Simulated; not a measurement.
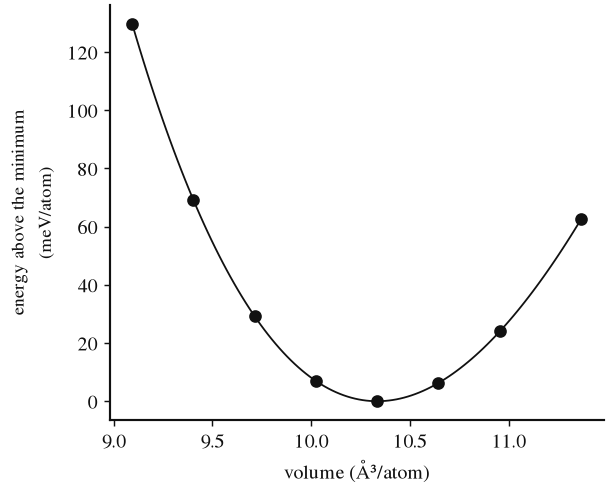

The plot gives the computed energy above the minimum against volume for SiC, space group F-43m (No. 216).

Cell as given: a = 3.080 Å, b = 3.080 Å, c = 3.080 Å, α = 60.00°, β = 60.00°, γ = 60.00°; 2 atoms.

Computed with an electronic-structure code: third-order Birch-Murnaghan fit to density functional energies at scaled volumes of the given relaxed cell, shape and atoms relaxed at each volume (as far as symmetry leaves them free); energies count from the fitted minimum; plane waves with PAW datasets, Γ-centred k mesh. Level: r2SCAN, no spin polarisation.

```csv
setting,value
wave cutoff,500 eV
k mesh,10×10×10
occupations,Gaussian
smearing width,0.02 eV
```

**Give the fitted equation-of-state parameters.**

A third-order Birch–Murnaghan fit gives V0 = 10.33 Å³/atom, B0 = 227 GPa and B′ = 3.9.

Time and hardware: 8 of the runs behind this (inputs of 2 atoms) needed 1.8 to 7.6 s of wall time each (median 1.9 s), on one thread of Arm Neoverse V2 or Intel Xeon Platinum 8375C (Ice Lake). The hosts were shared, so the times are rough. The program was a development build.
